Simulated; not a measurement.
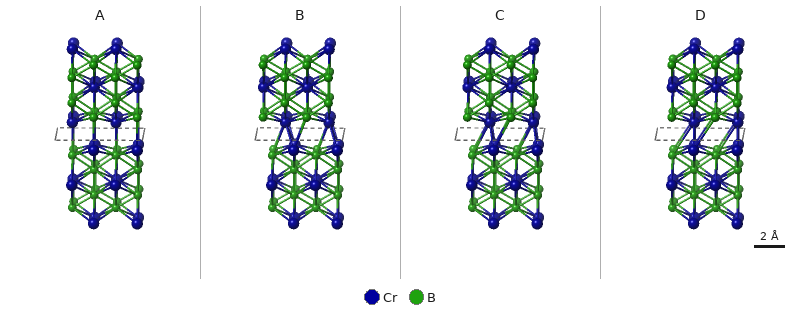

A scan of crystalline Cr$_{2}$B$_{3}$ (Cmcm) along one coordinate. The picture is a ball-and-stick view of the layers on both sides of the dashed plane, seen from the side, nearly along that plane.

Computed with DFT PBEsol, scalar-relativistic, plane waves, PAW. Set-up: plane-wave cutoff 420 eV; k-point mesh 13 × 13 × 3; occupations gaussian; smearing width 0.15 eV; no spin polarisation. Energies (free energies at the smearing named) are counted from the relaxed crystal.

What is being scanned?

The crystal above a cut along the (0 −1 0) plane of the conventional cell (between a plane of Cr below and one of Cr above, 1.70 Å apart) is slid rigidly by fractions of an in-plane lattice vector 2.93 Å long (a generalised stacking fault). In the frames the slip is 0.00 (A), 0.30 (B), 0.40 (C), 0.50 (D). One cut stands in each cell, which starts 18.0 Å high; nothing is relaxed, and the dashed outline marks the cut. Their energies are 0 mJ/m², 2466 mJ/m², 3556 mJ/m², 3988 mJ/m².

Cost: 6 of the runs behind this (PBEsol single point; inputs of 20 atoms) took 60 to 90 s of wall time each (median 68 s), on 2 threads of Arm Neoverse V1. The hosts were shared, and the program was a development build.
